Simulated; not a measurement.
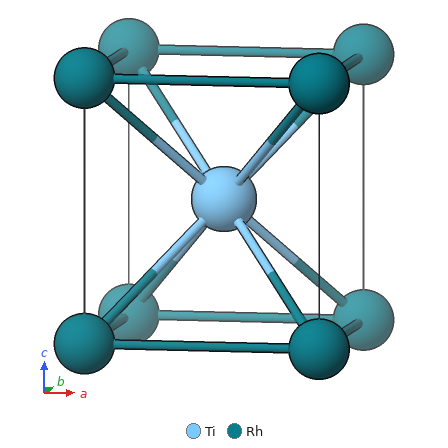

System: TiRh, space group P4/mmm (No. 123). The picture shows the conventional cell.

The cell holds 2 atoms.

How it was computed, with an electronic-structure code: volume and cell lengths of one structure relaxed by several density functionals; plane waves with PAW datasets, Γ-centred k mesh. All runs: no spin polarisation.

```json
{"setting": "occupations", "value": "Gaussian"}
{"setting": "smearing width", "value": "0.1 eV"}
```

The space group named is that of the starting cell.

What does the calculation give for the volume by functional? The cases: LDA; PBE; PBE+D3(BJ).

LDA gives 14.058 Å³/atom, PBE+D3(BJ) 14.432 Å³/atom and PBE 14.984 Å³/atom.

```json
{"functional": "LDA", "volume (Å³/atom)": "14.058"}
{"functional": "PBE", "volume (Å³/atom)": "14.984"}
{"functional": "PBE+D3(BJ)", "volume (Å³/atom)": "14.432"}
```

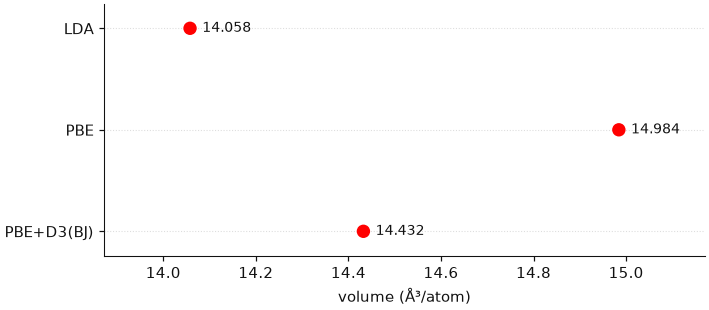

Wall time of the runs with 2 atoms in the input, where recorded: PBE+D3(BJ) cell relaxation, 33 s; PBE cell relaxation, 34 s; LDA cell relaxation, 42 s. They ran on one thread of Arm Neoverse V2. This isn't a like-for-like benchmark. The hosts were shared, and the program was a development build.
